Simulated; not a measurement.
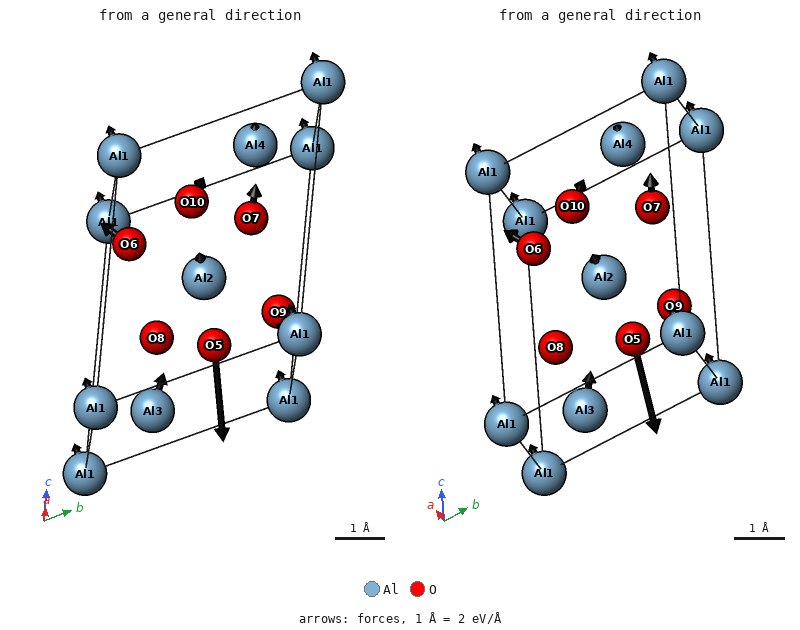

The image is a spheres-only drawing of a crystal, viewed from two general directions. Thin lines show the cell (the run's own, in a reduced setting), with boundary atoms drawn in all their periodic places. The arrows are the computed forces on the atoms.

System: Al2O3. Method used: DFT r2SCAN, scalar-relativistic, plane waves, PAW. It ran with 500 eV cutoff, k-points about 0.26 Å⁻¹ apart, Gaussian smearing of 0.05 eV, no spin polarisation.

Is the structure at rest?

No. The atoms still feel forces of up to about 3.4 eV/Å, far above a usual threshold of 0.01 to 0.03 eV/Å.

Which atom has the biggest force on it?

O5, about 3.4 eV/Å.

Its origin is a structure listed in the Materials Project. The cell was then strained or its atoms displaced on purpose. A calculation with the program used it as input.

The r2SCAN single point behind this (10 atoms in its input) needed 48 s on 2 threads of Arm Neoverse V1, with a peak memory of 0.73 GiB. The host was shared with other jobs. The program was a development build.
